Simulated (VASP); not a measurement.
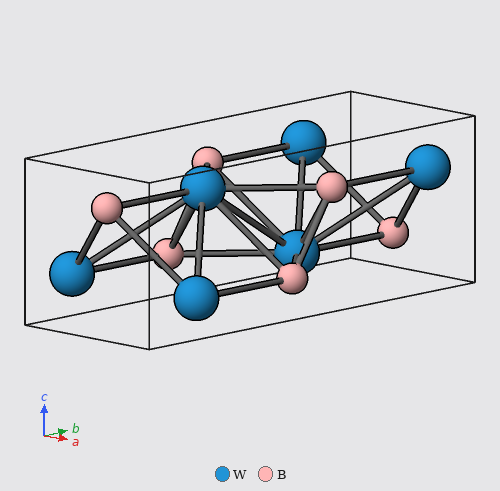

BW, space group Cmcm (No. 63), a = 3.162 Å, b = 8.482 Å, c = 3.095 Å, α = 90.00°, β = 90.00°, γ = 90.00°

| site | Wyckoff | x | y | z |
| --- | --- | --- | --- | --- |
| W | 4c | 0.5000 | 0.3554 | 0.7500 |
| B | 4c | 0.5000 | 0.0610 | 0.7500 |

Origin: a cell listed in the Materials Project, as set up for an electronic-structure calculation.

### How is the cell volume shared among the sites in a plain Voronoi partition?

```tsv
site	faces above 1 % of the sphere	volume (Å³)	solid angle by neighbour (%)
W	17	11.84	B 68 W 32
B	9	8.92	W 68 B 32
```

Weighted by multiplicity the volumes add up to the cell volume, 83.0 Å³.

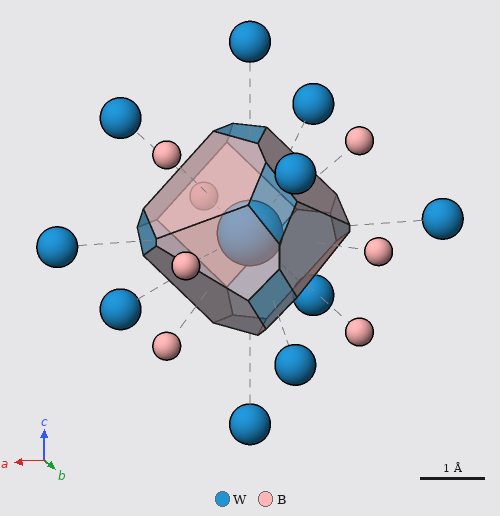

The computed Voronoi cell of W, with the neighbours that bound it.

Cost: the PBEsol single point behind this (4 atoms in its input) took 66 s of wall time on one MPI rank of AMD EPYC 9R45 (Zen 5). Launch command: `mpirun -np 1 vasp_std > vasp.out`. The host was shared, so the time is rough.
